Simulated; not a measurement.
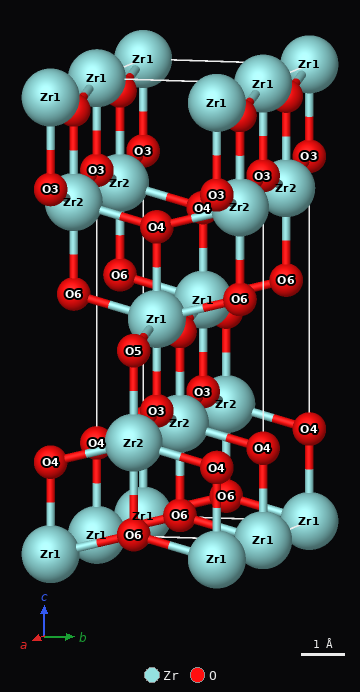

This is crystalline ZrO₂ (built on the database structure type) at its r2SCAN-relaxed geometry. The picture is a ball-and-stick view of the conventional cell (2 times the calculation's cell), repeated 2 × 1 × 1 with one cell outlined, seen from a free direction. Lengths and directions refer to the drawn axes.

Computed with an electronic-structure code, DFT, PBE, plane waves, PAW. Settings: plane-wave cutoff 420 eV; k-point mesh 10 × 10 × 10; occupations fermi dirac; smearing width 0.02 eV; no spin polarisation.

The variant: The cell is strained by −1.5 % along b and none across it (volume −1.5 %). The atoms were relaxed with r2SCAN under that strain, and this is a single point on that geometry.

What is the effect?

It costs 7.3 meV per atom. Pressure: 2.7 GPa before, 5.8 GPa after. The principal stresses (compression positive) are 8.0 GPa along b, 5.2 GPa along c, 4.3 GPa along a. The largest forces, 0.051 eV/Å, act on O3 and O5; on O3 it points along −c. Among the bonded contacts that change: O–Zr 2.073 → 2.048 to 2.070 Å, O–Zr 2.154 → 2.140 to 2.162 Å. The space group (tolerance 0.01 Å) goes from I4_1/amd (No. 141) to Imma (No. 74).

The changed structure in the same view:

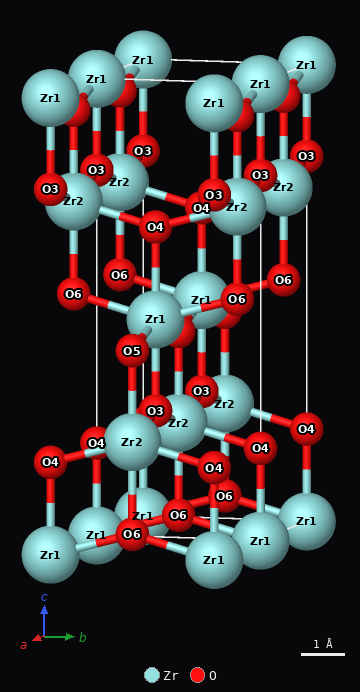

Timing: of two timed runs behind this (PBE single point; inputs of 6 atoms), the shorter took 4.8 s of wall time and the longer 8.2 s, on 4 threads of Arm Neoverse V1. Launch command: `dft run input.yaml --threads 4 --pin off --max-ram 4608MiB --backend cpu --events-out ev --progress --plain --runs-dir out`. The hosts were shared with other jobs. The program was a development build.
